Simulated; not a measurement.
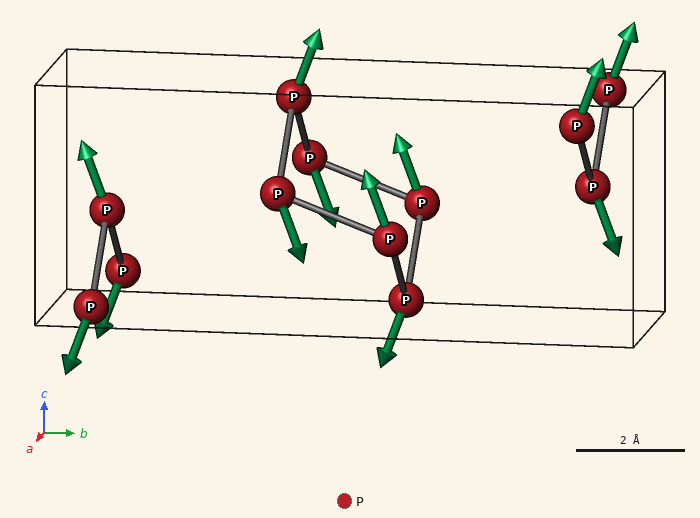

Normal modes of crystalline P, space group Cmce (No. 64), at the zone centre. The optical levels lie at 123, 187, 222, 341, 412, 421, 422, 451, 457 cm⁻¹. One mode is drawn. Displacements are drawn as green arrows; their common scale and sign are arbitrary. The picture is a ball-and-stick view of the conventional cell (2 times the calculation's cell), seen slightly off an axis. Lengths and directions refer to the drawn axes.

All numbers below come from DFT PBE, scalar-relativistic, plane waves, PAW. (plane-wave cutoff 420 eV; k-point mesh 10 × 10 × 8; occupations gaussian; smearing width 0.03 eV; no spin polarisation)

Frequencies are those without the non-analytic (LO–TO) term.

### Which of these frequencies is the drawn mode's?

The level at 451 cm⁻¹. This is the A_g mode, optical level 8 of 9, counted from below, Raman-active by symmetry. Atoms of one kind move against one another, with no net shift of their sublattice.

Time and hardware: the PBE phonon run behind this needed 5.9 min on 2 threads of AMD EPYC (Zen 3), with a peak memory of 0.82 GiB. Launch command: `dft run input.yaml --threads 2 --pin off --max-ram 5120MiB --backend cpu --events-out ev --progress --plain --runs-dir out`. The host was shared, and the program was a development build.
